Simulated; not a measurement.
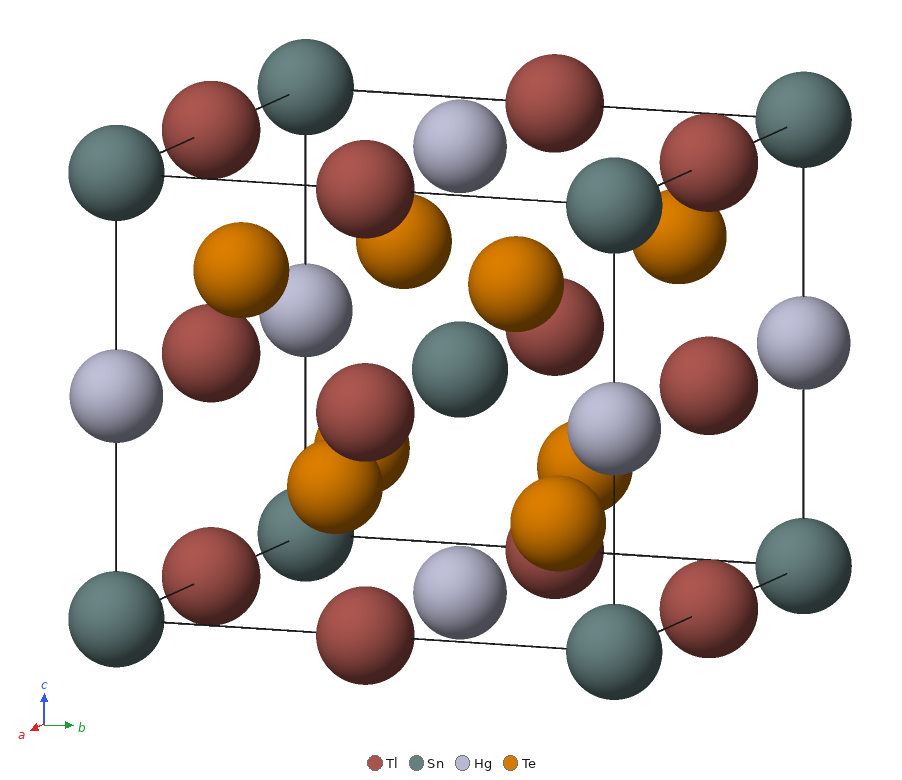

This spheres-only model is shown slightly off an axis. The frame is the conventional unit cell; atoms at its boundary are shown with their periodic copies.

Lattice: a = 8.49 Å, b = 8.49 Å, c = 7.22 Å, α = 90.00°, β = 90.00°, γ = 90.00°.

The composition is Tl2SnHgTe4.

**Give the crystal system and centring.**

Body-centred tetragonal.

**State the space group and its number.**

I-42m (No. 121), with Tl on 4c, Sn on 2a, Hg on 2b and Te on 8i.

Its origin is a measured structure from the Crystallography Open Database. Earlier steps of the study may have refined or changed the cell and positions. A calculation with the program used it as input.
